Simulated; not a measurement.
## Geometry relaxation, with input and output: Ge (part 1 of 2)

Ge (I4₁/amd, 2 atoms in the cell), computed with DFT LDA, scalar-relativistic, plane waves, PAW, no spin polarisation.

The structure derives from a Materials Project entry. Figures and captions count atoms from 1; the log counts them from 0 in places.

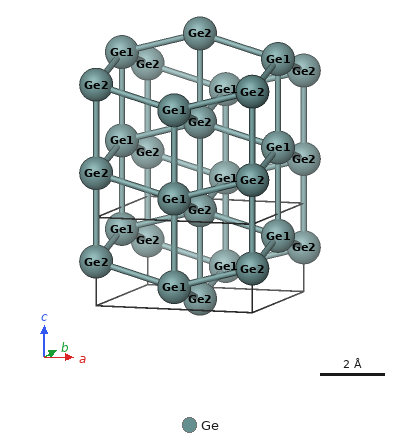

Fig. 1: The starting structure (ball-and-stick view of the cell 2 times as large as that of the calculation, set on its symmetry axes, repeated 1 × 1 × 3, seen slightly off an axis; atoms are numbered from 1 in the order of the input). An atom can appear more than once, as a periodic image. Near neighbours in the periodic cell (some may lie outside the picture): Ge has 6 Ge at 2.67 to 2.79 Å.

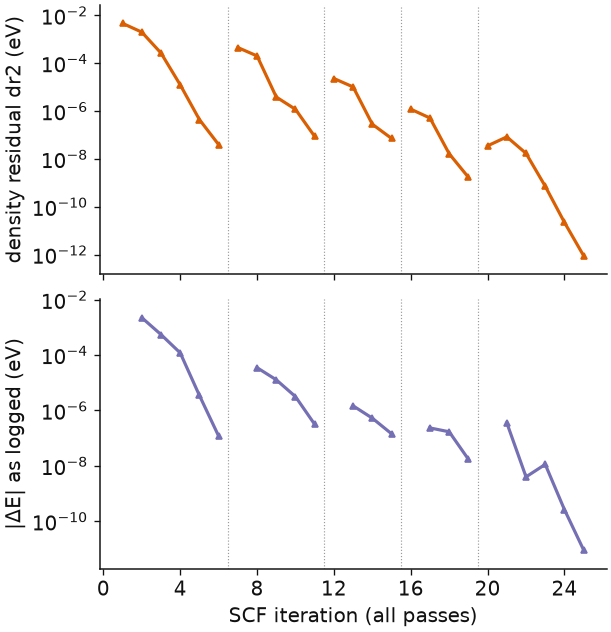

Fig. 2: Convergence of the self-consistent field: density residual dr2 and size of the energy change against the SCF iteration. The dotted lines part the SCF passes of the relaxation: geometry steps, rejected trials and re-solves on a re-selected basis. The 5 passes take 4 to 6 iterations each, 25 in all.

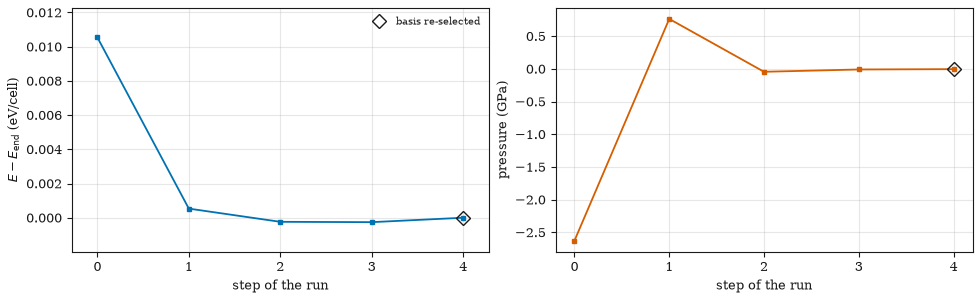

Fig. 3: Progress of the relaxation, step by step (the first geometry is step 0 here and step 1 in the log).

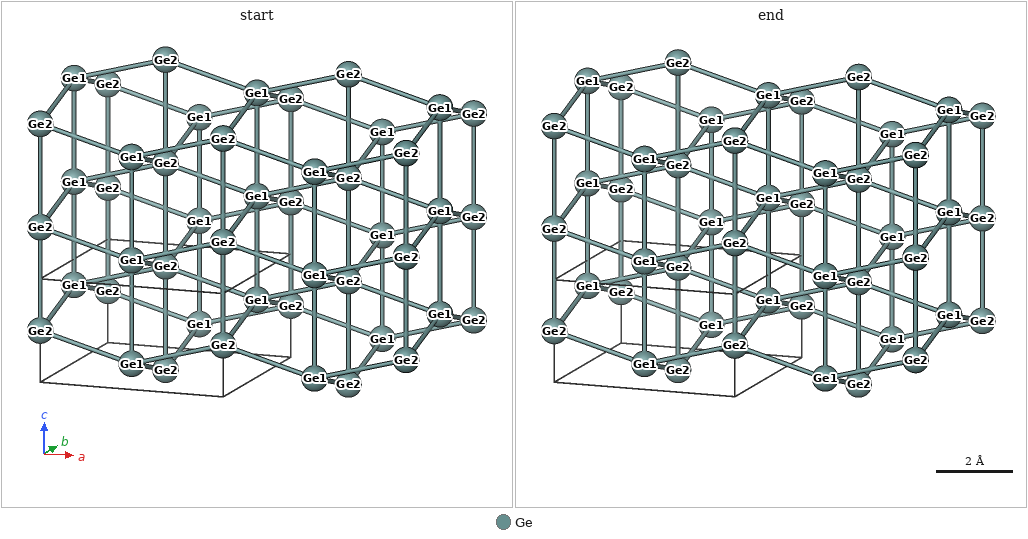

Fig. 4: Before (left) and after (right) the relaxation, at one scale (ball-and-stick view of the cell 2 times as large as that of the calculation, set on its symmetry axes, repeated 2 × 1 × 3, seen slightly off an axis). The atoms keep their places relative to the cell (all moves are under 0.005 Å). The volume changes by −3.3 %, with a = b 5.149 → 5.086 Å (−1.2 %), c 2.795 → 2.770 Å (−0.9 %). Among the contacts that change: Ge1–Ge2 2.668 → 2.636 Å, Ge1–Ge1 2.795 → 2.770 Å. The space group stays I4_1/amd (No. 141). Over 3 geometry steps the energy falls by 10.8 meV per cell of the calculation. All forces vanish by symmetry, so only the cell relaxes. The pressure goes from −2.63 to 0.00 GPa. A last SCF at the same geometry on a re-selected plane-wave basis shifts the energy by +0.3 meV per cell of the calculation. (Atoms are counted from 1 in the order of the input.)

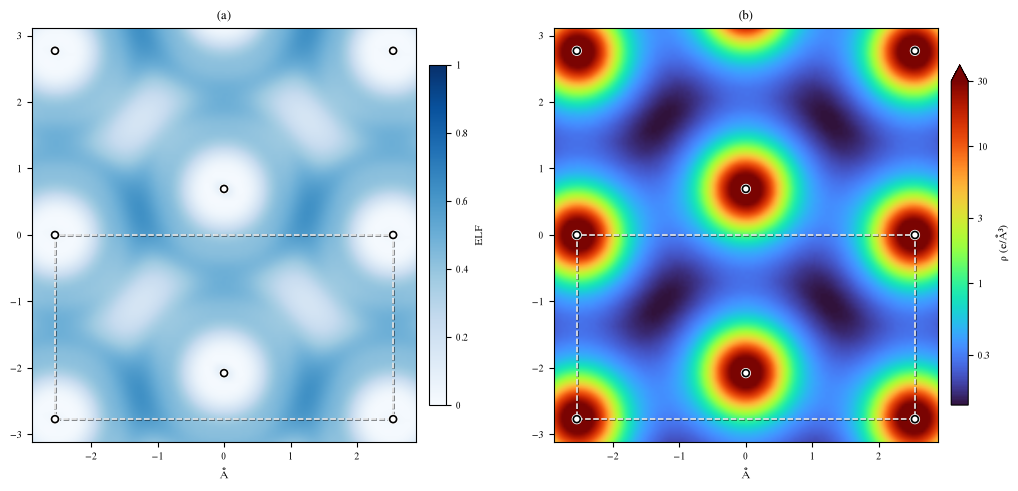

Fig. 5: (a) electron localisation function; (b) valence pseudo-density on the (010) plane of the conventional cell. Circles mark the nuclei in the plane (Ge). The section cuts through Ge sites. Ge–Ge (2.64 Å): the density is about 0.35 e/Å³ at the midpoint; the ELF peaks at about 0.65 between the atoms. Ge–Ge (2.77 Å): the density is about 0.27 e/Å³ at the midpoint; the ELF is about 0.50 at the midpoint (metallic bonding. Away from the nuclei the density in this plane falls to 0.13 e/Å³ at its lowest. In a PAW calculation such maps are meaningful between the atoms, not at the nuclei.

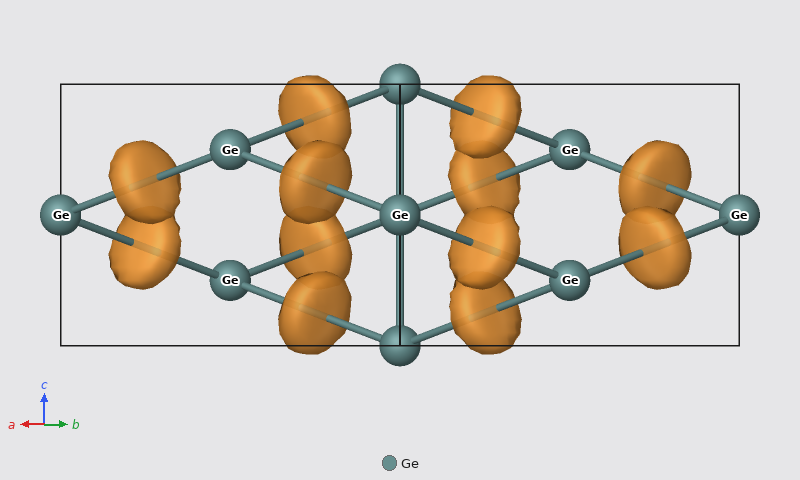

Fig. 6: Isosurface of the ELF at 0.55 (orange), seen along [110]. Only the valence region is drawn (cores and ρ < 0.01 e/Å³ removed). Sticks mark near contacts. The outline is the cell set on symmetry axes. The ELF exceeds this value in eight regions between bonded Ge–Ge atoms (shared pairs), counted in one cell of 4 atoms.  Values along some short contacts: Ge–Ge (2.64 Å): the ELF peaks at about 0.65 between the atoms. Ge–Ge (2.77 Å): the ELF is about 0.50 at the midpoint, which marks metallic bonding.

The input that produced these results follows, with the program's output.

The input:
```yaml
crystal:
  lattice:
    - [-2.574489719, 2.574489719, 1.3974126432]
    - [2.574489719, -2.574489719, 1.3974126432]
    - [2.574489719, 2.574489719, -1.3974126432]
  atoms:
    - { symbol: Ge, position: [0.25, 0.75, 0.5] }
    - { symbol: Ge, position: [0.5, 0.5, 0.0] }
basis:
  ecutwfc: 420
kpoints:
  mp_grid: { grid: [16, 16, 16] }
hamiltonian:
  xc: lda
scf:
  occupations: { method: gaussian, width: 0.1 }
output:
  forces: true
  stress: true
  eigenvalues: true
  write_density: true
  write_potential: true
  elf: true
  volumetric_format: npy
relax:
  adjacent_minimum: "off"
  f_tol: 0.005
  max_steps: 80
  cell: { stress_tol: 0.05 }
```

Command:
```bash
dft run input.yaml --threads 2 --pin off --max-ram 5120MiB --backend cpu --events-out ev --progress --plain --runs-dir out
```

Log:
```
Engine: dft, aarch64-unknown-linux-gnu
Pseudopotentials: kind: paw
Pseudopotential: Ge, paw, valence charge 14, recommended cutoff 420 eV (normal), Ge.paw
Functional definition: SPW92
  exchange = slater_x
  correlation = pw_c
Crystal: 2 atoms, lattice volume = 37.048 Å³
Basis set: ecut = 420 eV, 733 PW (Γ)
Bands: 18, of which v1, the nominal top of the filled ones, is band 14 counted from 1 (13 counted from 0)
Symmetry: 16 space group operations
Space group: I41/amd (ITA 141), of the structure as read, at distance tolerance 3.3e-5 Å
k-points: 349 of 4096
Non-local potential: Ge, projectors of the file, l = 0: 2, l = 1: 2, l = 2: 3, l = 3: 1
PAW form: soft (Blöchl's): semilocal exchange-correlation on the pseudo side does not see the compensation charge
PAW frozen core: Ge, regenerated for the run's functional, and the local potential with it (the file was generated under x = pbe(κ = 0.804, μ = 0.2195149727645171), c = pbe(β = 0.06672455060314922))
PAW one-centre angular grid: Ge, 590 points (default); XC on 64 Gauss nodes
Initial density: superposition of atomic densities (neutral atoms: chi_scale 0, normalization atom), corrected by the library's trained network
Initial wavefunctions: pseudopotential atomic-orbital guess
Functional: x = slater, c = lda
SCF iter   1: F=—  HF=-8431.074374 eV  |F-HF|=—  |Δ(HF+E_count)|=         —  Δρ=5.37e-3  dr2=4.65e-3  ethr=1.77e-3  ⟨swp⟩=5.2  Hψ=25824  notcnv=0
preconditioner: auto → Kerker (q_TF=auto, 2.604 Å⁻¹)  [metal: Δε(μ)=0.027 eV  Ē_g=23.547 eV  σ=0.100 eV  W_gap=0.15  n_scr=16 (ndim 8)  ℏωp=32.3 eV  f_vac=0.000  D(μ)=0.70/eV (n_scr^D=4)]
SCF iter   2: F=—  HF=-8431.072129 eV  |F-HF|=—  |Δ(HF+E_count)|=   2.25e-3  Δρ=2.94e-3  dr2=2.00e-3  ethr=1.66e-5  ⟨swp⟩=2.9  Hψ=13871  notcnv=0
SCF iter   3: F=—  HF=-8431.071577 eV  |F-HF|=—  |Δ(HF+E_count)|=   5.52e-4  Δρ=9.80e-4  dr2=2.67e-4  ethr=7.14e-6  ⟨swp⟩=1.0  Hψ=6233  notcnv=0
SCF iter   4: F=—  HF=-8431.071456 eV  |F-HF|=—  |Δ(HF+E_count)|=   1.20e-4  Δρ=2.32e-4  dr2=1.25e-5  ethr=9.52e-7  ⟨swp⟩=2.9  Hψ=11343  notcnv=0
SCF iter   5: F=—  HF=-8431.071453 eV  |F-HF|=—  |Δ(HF+E_count)|=   3.48e-6  Δρ=4.89e-5  dr2=4.39e-7  ethr=4.47e-8  ⟨swp⟩=2.0  Hψ=11119  notcnv=0
SCF iter   6: F=-8431.071453 eV  HF=-8431.071453 eV  |F-HF|=6.03e-8  |Δ(HF+E_count)|=   1.19e-7  Δρ=1.27e-5  dr2=3.95e-8  ethr=3.57e-10  ⟨swp⟩=8.2  Hψ=41450  notcnv=0
SCF 1 converged in 6 iterations: F = -8431.071453 eV  dr2 = 3.95e-8
  greatest PAW one-centre occupation: 0.998 electrons in one spin orbital (limit 2), on the Ge atom at site 1 (counted from 0), in its partial waves of l = 2
relax step   1: F+E_penalty+E_count = -8431.07145269 eV  Δ(F+E_penalty+E_count) = +0.000e0 eV  max|allowed force component| = 1.388e-17 eV/Å  Δτ_max = 0.0000 Å  P = -2.626 GPa  Ω = 37.048 Å³  (6 SCF iters, dr2 threshold 1.00e-7 eV, accepted)
Crystal: 2 atoms, lattice volume = 35.501 Å³
Basis set: ecut = 420 eV, 713 PW (Γ)
Initial density: handed on by an earlier stage of this run
Initial wavefunctions: those handed on with the density
iter 1 solved again at ethr=1.60e-6 eV; its pass at ethr=3.10e-3 eV (dr2=4.49e-4 eV) is discarded
SCF iter   1: F=—  HF=-8431.081418 eV  |F-HF|=—  |Δ(HF+E_count)|=         —  Δρ=1.44e-3  dr2=4.53e-4  ethr=1.60e-6  ⟨swp⟩=1.0  Hψ=33836  notcnv=0
preconditioner: auto → Kerker (q_TF=auto, 2.622 Å⁻¹)  [metal: Δε(μ)=0.015 eV  Ē_g=23.754 eV  σ=0.100 eV  W_gap=0.08  n_scr=16 (ndim 8)  ℏωp=33.0 eV  f_vac=0.000  D(μ)=0.63/eV (n_scr^D=4)]
SCF iter   2: F=—  HF=-8431.081453 eV  |F-HF|=—  |Δ(HF+E_count)|=   3.51e-5  Δρ=9.44e-4  dr2=2.02e-4  ethr=1.60e-6  ⟨swp⟩=1.0  Hψ=6282  notcnv=0
SCF iter   3: F=—  HF=-8431.081466 eV  |F-HF|=—  |Δ(HF+E_count)|=   1.28e-5  Δρ=1.09e-4  dr2=3.86e-6  ethr=7.21e-7  ⟨swp⟩=1.0  Hψ=6282  notcnv=0
SCF iter   4: F=—  HF=-8431.081463 eV  |F-HF|=—  |Δ(HF+E_count)|=   3.16e-6  Δρ=5.18e-5  dr2=1.18e-6  ethr=1.38e-8  ⟨swp⟩=2.0  Hψ=9772  notcnv=0
SCF iter   5: F=-8431.081463 eV  HF=-8431.081463 eV  |F-HF|=3.46e-8  |Δ(HF+E_count)|=   3.15e-7  Δρ=1.38e-5  dr2=8.64e-8  ethr=7.14e-10  ⟨swp⟩=5.1  Hψ=35050  notcnv=0
SCF 2 converged in 5 iterations: F = -8431.081463 eV  dr2 = 8.64e-8
relax step   2: F+E_penalty+E_count = -8431.08146259 eV  Δ(F+E_penalty+E_count) = -1.001e-2 eV  max|allowed force component| = 6.939e-18 eV/Å  Δτ_max = 0.0000 Å  P = +0.764 GPa  Ω = 35.501 Å³  energy of the carried Pulay correction = +3.091e-4 eV  (5 SCF iters, dr2 threshold 2.00e-7 eV, accepted)
Crystal: 2 atoms, lattice volume = 35.841 Å³
Basis set: ecut = 420 eV, 725 PW (Γ)
iter 1 solved again at ethr=7.38e-8 eV; its pass at ethr=3.10e-3 eV (dr2=2.07e-5 eV) is discarded
```
